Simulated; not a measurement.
Run report: ZrO$_{2}$, field-gradient calculation

- system: ZrO$_{2}$ (6 atoms in the cell)
- method: DFT, PBEsol, PAW with the program's default frozen-core files, scalar-relativistic, no spin polarisation

The structure derives from an entry of the Crystallography Open Database. Its volume is 1.04 times that of the source entry. It belongs to a series of runs on one base structure; here: volume scaled by 1.04, PAW files. Figures and captions count atoms from 1; the log counts them from 0 in places.

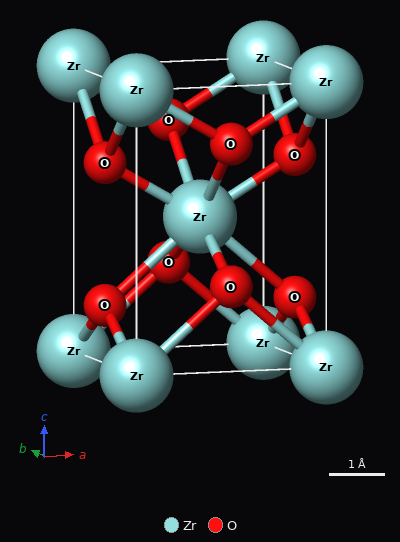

Figure 1. The input geometry (ball-and-stick view of the cell of the calculation, seen slightly off an axis). Near neighbours in the crystal (not all of them lie inside the picture): Zr has 8 O at 2.11 to 2.40 Å; O has 4 Zr at 2.11 to 2.40 Å.

### The input
```yaml
crystal:
  lattice:
    - [3.6434225321, 0.0, 0.0]
    - [0.0, 3.6434225321, 0.0]
    - [0.0, 0.0, 5.2451262336]
  atoms:
    - { symbol: Zr, position: [0.0, 0.0, 0.0] }
    - { symbol: Zr, position: [0.5, 0.5, 0.5] }
    - { symbol: O, position: [0.0, 0.5, 0.203] }
    - { symbol: O, position: [0.0, 0.5, 0.703] }
    - { symbol: O, position: [0.5, 0.0, 0.297] }
    - { symbol: O, position: [0.5, 0.0, 0.797] }
kpoints:
  mp_grid: { grid: [6, 6, 4] }
scf:
  occupations: { method: fermi_dirac, width: 0.01 }
hamiltonian:
  xc: pbesol
  pseudopotentials: { kind: paw }
output:
  forces: true
  stress: true
  eigenvalues: true
  efg: { contact_densities: true }
  write_density: true
  write_potential: true
  elf: true
  volumetric_format: npy
```

Machine: 2 threads of Intel Xeon (Sapphire Rapids), 64 GiB of memory available, shared host.

Launched with:
```bash
dft run input.yaml --threads 2 --pin off --max-ram 8192MiB --backend cpu --events-out ev --progress --plain --runs-dir out
```

### Log
```
Zr: output.efg is read without spin–orbit coupling, which moves field gradients at and beside such atoms by some per cent and up to a factor of two; PAW files take it under magnetization.noncollinear and magnetization.spin_orbit
Engine: dft, x86_64-unknown-linux-gnu
Pseudopotentials: kind: paw
Pseudopotential: Zr, paw, valence charge 12, recommended cutoff 420 eV (normal), Zr.paw
Pseudopotential: O, paw, valence charge 6, recommended cutoff 420 eV (normal), O.paw
Functional definition: PBEsol
  exchange = pbesol_x
  correlation = pbesol_c
Crystal: 6 atoms, lattice volume = 69.627 Å³
Basis set: ecut = 420 eV, 1377 PW (Γ), exchange–correlation on 50×50×72 points (8 copies of the dense FFT grid, shifted against one another)
Bands: 30, of which v1, the nominal top of the filled ones, is band 24 counted from 1 (23 counted from 0)
Symmetry: 16 space group operations
Space group: P42/nmc (ITA 137), of the structure as read, at distance tolerance 4.1e-5 Å
k-points: 30 of 144
Non-local potential: Zr, projectors of the file, l = 0: 3, l = 1: 2, l = 2: 2, l = 3: 2
Non-local potential: O, projectors of the file, l = 0: 2, l = 1: 2, l = 2: 1
PAW form: soft (Blöchl's): semilocal exchange-correlation on the pseudo side does not see the compensation charge
PAW frozen core: Zr, regenerated for the run's functional, and the local potential with it (the file was generated under x = pbe(κ = 0.804, μ = 0.2195149727645171), c = pbe(β = 0.06672455060314922))
PAW frozen core: O, regenerated for the run's functional, and the local potential with it (the file was generated under x = pbe(κ = 0.804, μ = 0.2195149727645171), c = pbe(β = 0.06672455060314922))
PAW one-centre angular grid: Zr, 590 points (default); XC on 64 Gauss nodes
PAW one-centre angular grid: O, 110 points (default); XC on 64 Gauss nodes
Initial density: superposition of atomic densities (neutral atoms: chi_scale 0, normalization atom), corrected by the library's trained network
Initial wavefunctions: pseudopotential atomic-orbital guess
Functional: x = pbesol(κ = 0.804, μ = 0.12345679012345678), c = pbesol(β = 0.046)
SCF iter   1: F=—  HF=-10511.316781 eV  |F-HF|=—  |Δ(HF+E_count)|=         —  Δρ=1.78e-2  dr2=1.82e-1  ethr=1.77e-3  ⟨swp⟩=5.6  Hψ=3703  notcnv=0
preconditioner: auto → Resta (q_TF=auto, 2.564 Å⁻¹)  ε∞=4.3  [insulator: Δε(μ)=3.622 eV  Ē_g=16.347 eV  σ=0.010 eV  W_gap=1.00  n_scr=20 (ndim 8)  ℏωp=29.5 eV  f_vac=0.022  D(μ)=0.00/eV (n_scr^D=0)  ε∞_Penn≈4.3]
SCF iter   2: F=—  HF=-10511.275079 eV  |F-HF|=—  |Δ(HF+E_count)|=   4.17e-2  Δρ=4.91e-3  dr2=1.13e-2  ethr=3.79e-4  ⟨swp⟩=2.0  Hψ=1594  notcnv=0  defer=60
SCF iter   3: F=—  HF=-10511.272804 eV  |F-HF|=—  |Δ(HF+E_count)|=   2.27e-3  Δρ=1.77e-3  dr2=1.48e-3  ethr=2.35e-5  ⟨swp⟩=2.0  Hψ=1318  notcnv=0  defer=60
SCF iter   4: F=—  HF=-10511.272696 eV  |F-HF|=—  |Δ(HF+E_count)|=   1.09e-4  Δρ=2.71e-4  dr2=6.56e-5  ethr=3.08e-6  ⟨swp⟩=2.0  Hψ=1615  notcnv=0  defer=60
SCF iter   5: F=—  HF=-10511.272738 eV  |F-HF|=—  |Δ(HF+E_count)|=   4.21e-5  Δρ=7.17e-5  dr2=3.57e-6  ethr=1.37e-7  ⟨swp⟩=2.0  Hψ=1234  notcnv=0  defer=60
SCF iter   6: F=—  HF=-10511.272740 eV  |F-HF|=—  |Δ(HF+E_count)|=   1.74e-6  Δρ=1.26e-5  dr2=1.06e-7  ethr=7.43e-9  ⟨swp⟩=2.0  Hψ=1168  notcnv=0  defer=60
SCF iter   7: F=-10511.272740 eV  HF=-10511.272740 eV  |F-HF|=1.44e-9  |Δ(HF+E_count)|=   1.45e-7  Δρ=3.04e-6  dr2=3.83e-9  ethr=2.08e-10  ⟨swp⟩=12.0  Hψ=5675  notcnv=0
SCF 1 converged in 7 iterations: F = -10511.272740 eV  dr2 = 3.83e-9
  greatest PAW one-centre occupation: 0.996 electrons in one spin orbital (limit 2), on the Zr atom at site 1 (counted from 0), in its partial waves of l = 0
SCF converged after 7 iterations
Free energy (F): -10511.272740 eV
Harris-Foulkes:  -10511.272740 eV  (|F-HF|=1.44e-9)
Internal energy: -10511.272740 eV  (E = F + TS)
E sigma→0 (E₀):  -10511.272740 eV
Fermi energy:    12.487424 eV
--- Per-component energies (eV) ---
  E_band       = -170.586480
  E_kinetic    = 1365.140490
  E_local      = -2383.284578  (includes V_loc(G=0)·N_el)
  E_nonlocal   = 347.135440
  E_hartree    = 780.119317
  E_xc         = -615.082755
  E_vxc        = -758.252032  (∫ρ·V_xc dr)
  E_paw        = -6406.280047  (= ΣΔE_a)
  E_vpaw       = -301.575182  (= ΣTr[D̂ρ^β])
  E_aug_tail   = 0.009891  (compensation charges beyond the density's cutoff)
  E_ewald      = -3599.503090
  E_core_change = 0.472593  (= ΣΔE_core)
  E_smearing   = -0.000000  (= −TS)
  E_closure    = 0.000000  (closes the sum)
  Σ components = -10511.272740   (vs F -10511.272740, Δ=0.00e0)
--- Forces (eV/Å), atoms counted from 1 ---
  atom   1  Zr     0.00000000     0.00000000     0.00000000
  atom   2  Zr     0.00000000     0.00000000     0.00000000
  atom   3  O      0.00000000     0.00000000    -0.23119273
  atom   4  O      0.00000000     0.00000000    -0.23119273
  atom   5  O      0.00000000     0.00000000     0.23119273
  atom   6  O      0.00000000     0.00000000     0.23119273
  max |Σ_I F_I| component: 2.78e-17 eV/Å
--- Stress (GPa, compression-positive) ---
      -11.229100       0.000000       0.000000
        0.000000     -11.229100       0.000000
        0.000000       0.000000      -9.388467
  P = ⅓ Tr σ = -10.6156 GPa (-106.156 kbar)
--- PAW observables at the nuclei: V_zz in 10²¹ V/m², potentials from the cell's mean, atoms counted from 1 ---
  atom   1  Zr V_zz =    +4.601540   η = 0.0000   by run symmetry: allowed
            electrostatic potential = -5925.336731 V   contact ρ = 489719.160081 e/Å³
  atom   2  Zr V_zz =    +4.601540   η = 0.0000   by run symmetry: allowed
            electrostatic potential = -5925.336731 V   contact ρ = 489719.160081 e/Å³
  atom   3  O  V_zz =    +0.818546   η = 0.0703   by run symmetry: allowed
            electrostatic potential = -627.430068 V   contact ρ = 2143.352201 e/Å³
  atom   4  O  V_zz =    +0.818546   η = 0.0703   by run symmetry: allowed
            electrostatic potential = -627.430068 V   contact ρ = 2143.352201 e/Å³
  atom   5  O  V_zz =    +0.818546   η = 0.0703   by run symmetry: allowed
            electrostatic potential = -627.430068 V   contact ρ = 2143.352201 e/Å³
  atom   6  O  V_zz =    +0.818546   η = 0.0703   by run symmetry: allowed
            electrostatic potential = -627.430068 V   contact ρ = 2143.352201 e/Å³
--- Band table (eV; the first three rows and the last of 30) ---
  k-point 0: bands = ["-36.9178", "-36.8717", "-15.4150", "-14.9435", "-14.9435", "-14.8391", "-14.8082", "-14.8082", "-6.7982", "-5.5787", "-5.0258", "-4.6495", "5.6809", "6.0505", "6.1868", "6.1868", "8.1295", "8.1295", "9.3139", "9.3139", "10.0520", "10.4568", "10.4735", "10.4735", "14.3988", "14.8660", "15.4664", "15.5903", "16.8338", "17.0441"]
  k-point 1: bands = ["-36.9110", "-36.8784", "-15.3392", "-14.9333", "-14.9240", "-14.9240", "-14.8282", "-14.8282", "-6.5554", "-5.4561", "-5.3146", "-4.7969", "6.1814", "6.3512", "6.3512", "6.5883", "7.5919", "7.5919", "9.1538", "9.6138", "9.7409", "9.7409", "10.5156", "10.5156", "14.5489", "15.0867", "15.3858", "15.5157", "17.5114", "17.8590"]
  k-point 2: bands = ["-36.8948", "-36.8948", "-15.1454", "-15.1454", "-14.8796", "-14.8796", "-14.8729", "-14.8729", "-5.9551", "-5.9551", "-5.1407", "-5.1407", "6.7419", "6.7419", "6.9597", "6.9597", "7.5048", "7.5048", "7.9722", "7.9722", "10.0384", "10.0384", "10.5573", "10.5573", "14.9409", "14.9409", "15.4645", "15.4645", "18.5821", "18.5821"]
  k-point 29: bands = ["-36.8668", "-36.8668", "-15.2454", "-15.2454", "-15.2454", "-15.2454", "-14.9644", "-14.9644", "-5.1318", "-5.1318", "-5.1318", "-5.1318", "6.4133", "6.4133", "6.7015", "6.7015", "8.7840", "8.7840", "8.7840", "8.7840", "9.2255", "9.2255", "10.5407", "10.5407", "15.4971", "15.4971", "15.8892", "15.8892", "16.7779", "16.7779"]
```

### File rho_z.tsv
```
# z_ang	rho[e/angstrom^3]
# format = dft-planar-average/11
# lattice	3.643422532	0.000000000	0.000000000
# lattice	0.000000000	3.643422532	0.000000000
# lattice	0.000000000	0.000000000	5.245126234
# sites	6
# site	40	0.000000000	0.000000000	0.000000000
# site	40	1.821711266	1.821711266	2.622563117
# site	8	0.000000000	1.821711266	1.064760625
# site	8	0.000000000	1.821711266	3.687323742
# site	8	1.821711266	0.000000000	1.557802491
# site	8	1.821711266	0.000000000	4.180365608
0.000000	6.556374e-1
0.145698	6.534360e-1
0.291396	6.374788e-1
0.437094	6.034848e-1
0.582792	5.833963e-1
0.728490	6.154268e-1
0.874188	6.934358e-1
1.019886	7.842723e-1
1.165584	8.601342e-1
1.311282	8.912877e-1
1.456980	8.601342e-1
1.602677	7.842723e-1
1.748375	6.934358e-1
1.894073	6.154268e-1
2.039771	5.833963e-1
2.185469	6.034848e-1
2.331167	6.374788e-1
2.476865	6.534360e-1
2.622563	6.556374e-1
2.768261	6.534360e-1
2.913959	6.374788e-1
3.059657	6.034848e-1
3.205355	5.833963e-1
3.351053	6.154268e-1
3.496751	6.934358e-1
3.642449	7.842723e-1
3.788147	8.601342e-1
3.933845	8.912877e-1
4.079543	8.601342e-1
4.225241	7.842723e-1
4.370939	6.934358e-1
4.516636	6.154268e-1
4.662334	5.833963e-1
4.808032	6.034848e-1
4.953730	6.374788e-1
5.099428	6.534360e-1
```

### File v_z.tsv
```
# z_ang	v_es[eV]	v_tot[eV]
# format = dft-planar-average/11
# xc	pbesol
# density_cutoff_ev	1680
# datasets	Zr=:simpson_from_first_knot:soft:shift=-755746	O=:simpson_from_first_knot:soft:shift=-234619
# lattice	3.643422532	0.000000000	0.000000000
# lattice	0.000000000	3.643422532	0.000000000
# lattice	0.000000000	0.000000000	5.245126234
# sites	6
# site	40	0.000000000	0.000000000	0.000000000
# site	40	1.821711266	1.821711266	2.622563117
# site	8	0.000000000	1.821711266	1.064760625
# site	8	0.000000000	1.821711266	3.687323742
# site	8	1.821711266	0.000000000	1.557802491
# site	8	1.821711266	0.000000000	4.180365608
0.000000	1.109440e0	-9.822110e0
0.145698	1.548148e0	-9.488200e0
0.291396	2.826943e0	-8.356584e0
0.437094	4.290036e0	-6.992531e0
0.582792	5.476386e0	-5.993011e0
0.728490	6.557852e0	-5.139039e0
0.874188	7.086057e0	-4.855082e0
1.019886	6.738958e0	-5.479969e0
1.165584	6.283062e0	-6.158155e0
1.311282	6.140858e0	-6.391786e0
1.456980	6.283062e0	-6.158155e0
1.602677	6.738958e0	-5.479969e0
1.748375	7.086057e0	-4.855082e0
1.894073	6.557852e0	-5.139039e0
2.039771	5.476386e0	-5.993011e0
2.185469	4.290036e0	-6.992531e0
2.331167	2.826943e0	-8.356584e0
2.476865	1.548148e0	-9.488200e0
2.622563	1.109440e0	-9.822110e0
2.768261	1.548148e0	-9.488200e0
2.913959	2.826943e0	-8.356584e0
3.059657	4.290036e0	-6.992531e0
3.205355	5.476386e0	-5.993011e0
3.351053	6.557852e0	-5.139039e0
3.496751	7.086057e0	-4.855082e0
3.642449	6.738958e0	-5.479969e0
3.788147	6.283062e0	-6.158155e0
3.933845	6.140858e0	-6.391786e0
4.079543	6.283062e0	-6.158155e0
4.225241	6.738958e0	-5.479969e0
4.370939	7.086057e0	-4.855082e0
4.516636	6.557852e0	-5.139039e0
4.662334	5.476386e0	-5.993011e0
4.808032	4.290036e0	-6.992531e0
4.953730	2.826943e0	-8.356584e0
5.099428	1.548148e0	-9.488200e0
```

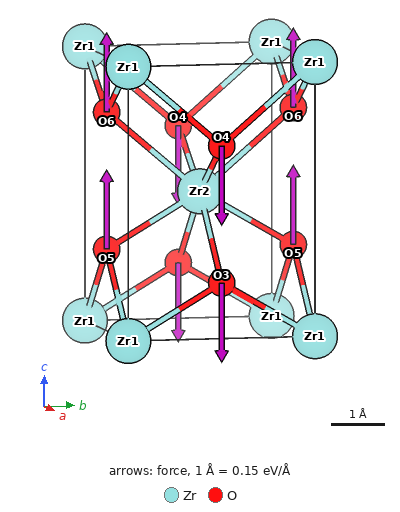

Figure 2. Forces on the atoms as pink arrows (ball-and-stick view of the cell of the calculation, seen slightly off an axis; atoms are numbered from 1 in the order of the input). The largest act on all 4 O atoms (0.23 eV/Å). The geometry is not a stationary point of this energy.

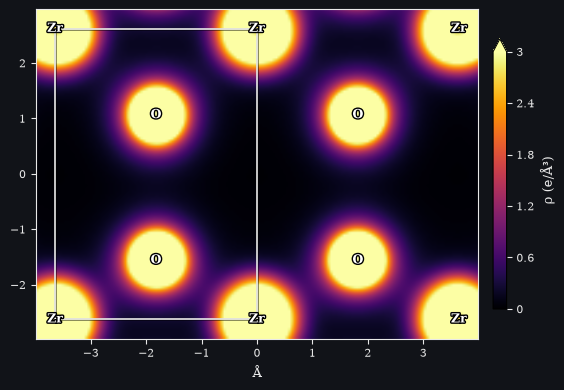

Figure 3. Valence electron density on the (010) plane of the conventional cell. The section cuts through Zr and O sites. Zr–O (2.11 Å): ρ at the midpoint is about 0.67 e/Å³. Zr–O (2.40 Å): the density is about 0.33 e/Å³ at the midpoint. Away from the nuclei the density in this plane falls to 0.02 e/Å³ at its lowest. The plotted fields are those of the smooth pseudo-waves, so they aren't physical inside the PAW spheres.

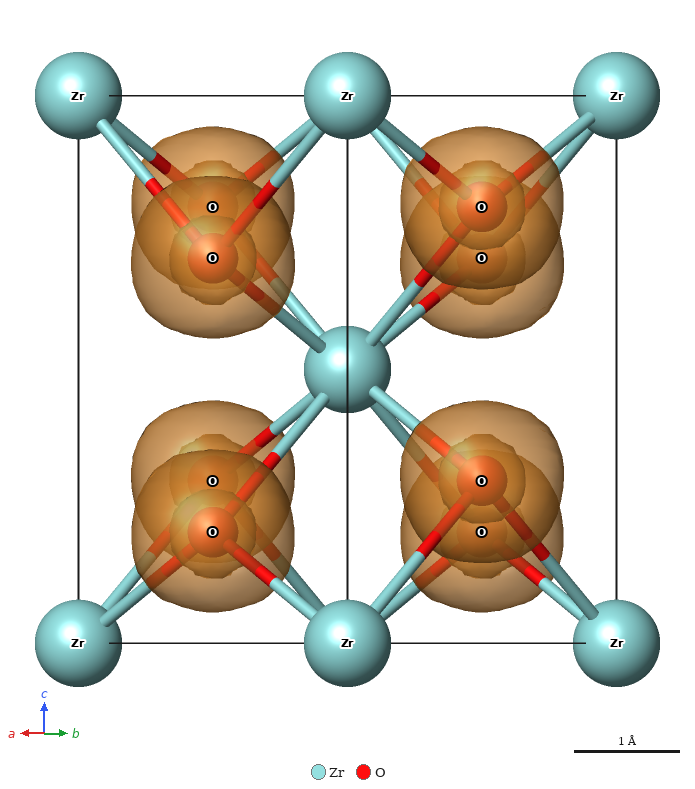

Figure 4. Isosurface of the electron localisation function at 0.75 (orange), seen along [110]. Core shells and regions of very low density are left out. Sticks mark near contacts. The outline is the cell set on symmetry axes. Along the contacts the grid gives the following. Zr–O (2.11 Å): the ELF peaks at about 0.85 in the valence shell of O, 0.6 Å from its nucleus, and drops to about 0.25 between the two atoms. Zr–O (2.40 Å): the ELF is about 0.10 at the midpoint, which marks ionic bonding with no shared pair.

### Key numbers

```csv
quantity,value
outcome,converged
space group (tolerance 0.01 Å),P4₂/nmc (137)
electrons treated,48
free energy,−10511.2727 eV
Fermi energy,12.487 eV
gap on the k-point mesh,3.84 eV
pressure,−10.62 GPa
field gradient V_zz (10²¹ V/m²),"Zr 4.60, Zr 4.60, O 0.82, O 0.82, O 0.82, O 0.82"
largest force (length of the vector),0.231 eV/Å
wall time,2.7 s (CPU time 4.4 s)
peak memory,0.47 GiB
```

The program warns: the field gradients leave out spin–orbit coupling. The cell is under a tension of 10.6 GPa at this level, so it is not at its volume of zero pressure.
